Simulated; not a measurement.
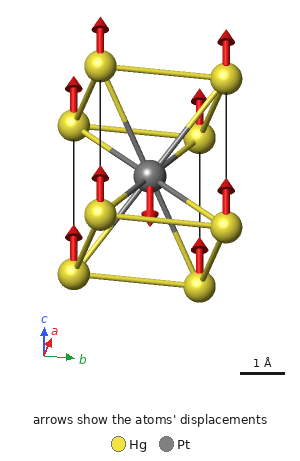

Lattice vibrations of solid HgPt at 0.98 times its rest volume, space group P4/mmm (No. 123), at the zone centre. The optical levels lie at 107 (×2), 160 cm⁻¹. One mode is drawn. The red arrows are the displacements of the atoms (eigenvector over the root of the mass), of arbitrary overall length and sign. A ball-and-stick model of the cell of the calculation, seen from a free direction.

Theory: DFT PBEsol, scalar-relativistic, plane waves, PAW. Set-up: plane-wave cutoff 420 eV; k-point mesh 14 × 14 × 12; occupations fermi dirac; smearing width 0.15 eV; no spin polarisation.

The frequencies depend somewhat on the k-mesh and the smearing.

Question: Which of these frequencies is the drawn mode's?

Answer: The level at 160 cm⁻¹. This is the A₂u mode, the highest optical level, infrared-active by symmetry. The Pt sublattice moves against the Hg sublattice, along c; the kinetic energy is shared as Pt 51 %, Hg 49 %. In this calculation the crystal has no gap, so free carriers would screen its infrared response.

The PBEsol phonon run behind this took 1.7 min (wall time) on one thread of Arm Neoverse V2, with a peak memory of 1.1 GiB. The command was `dft run input.yaml --threads 1 --pin off --max-ram 3072MiB --backend cpu --events-out ev --progress --plain --runs-dir out`. The host was shared with other jobs. The program was a development build.
